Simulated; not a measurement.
System: BAs, space group F-43m (No. 216).

Starting cell:
```yaml
crystal:
  lattice:
    - [0.00000, 2.38850, 2.38850]
    - [2.38850, 0.00000, 2.38850]
    - [2.38850, 2.38850, 0.00000]
  atoms:
    - { symbol: B, position: [0.00000, 0.00000, 0.00000] }
    - { symbol: As, position: [0.75000, 0.75000, 0.75000] }
```

Computed with an electronic-structure code: one atom of a crystal moved over a plane, all else fixed, by plane-wave density functional theory with PAW datasets, free energies less that of the undisturbed cell. Level: PBE, no spin polarisation.

wave cutoff 420 eV; k mesh 10×10×10; occupations Gaussian; smearing width 0.05 eV; k shift (0, 0, 0) (mesh steps); start as given; moved atom 2; direction 1 (0.7071, 0.7071, 0) (Cartesian unit vector); direction 2 (0, 0, 1) (Cartesian unit vector).

Describe the result: the map of the energy change over displacement d2 and displacement d1. The grid: displacement d2 −0.2, −0.1, 0, 0.1, 0.2 Å; displacement d1 −0.2, −0.1, 0, 0.1, 0.2 Å.

At the origin the energy is lower than all eight neighbouring grid points, so a minimum lies at or close to the given structure. The energy change is least, 0.0000 eV/cell, at displacement d2 of 0 Å and displacement d1 of 0 Å, and largest, 0.8606 eV/cell, at displacement d2 of 0.2 Å and displacement d1 of −0.2 Å (and at equivalent points).

Energy change (eV/cell); rows displacement d1 (Å), columns displacement d2 (Å):
```json
{"": "-0.2", "-0.2": "0.4725", "-0.1": "0.3219", "0": "0.3310", "0.1": "0.5133", "0.2": "0.8606"}
{"": "-0.1", "-0.2": "0.3613", "-0.1": "0.1429", "0": "0.0830", "0.1": "0.1900", "0.2": "0.4571"}
{"": "0", "-0.2": "0.3230", "-0.1": "0.0825", "0": "0.0000", "0.1": "0.0825", "0.2": "0.3230"}
{"": "0.1", "-0.2": "0.3613", "-0.1": "0.1429", "0": "0.0830", "0.1": "0.1900", "0.2": "0.4571"}
{"": "0.2", "-0.2": "0.4725", "-0.1": "0.3219", "0": "0.3310", "0.1": "0.5133", "0.2": "0.8606"}
```

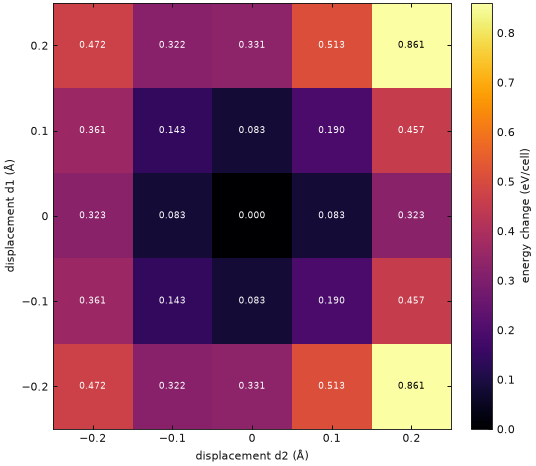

Note: gap closes along the scan on a mesh chosen for the insulator; reference crystal is not relaxed.

Timing: 13 of the runs behind this (PBE single point; inputs of 2 atoms) took 3.2 to 18 s of wall time each (median 13 s), on one thread of AMD EPYC (Zen 3). Launch command: `dft run input.yaml --threads 1 --pin off --max-ram 2560MiB --backend cpu --events-out ev --progress --plain --runs-dir out`. The hosts were shared, so the times are rough. The program was a development build.
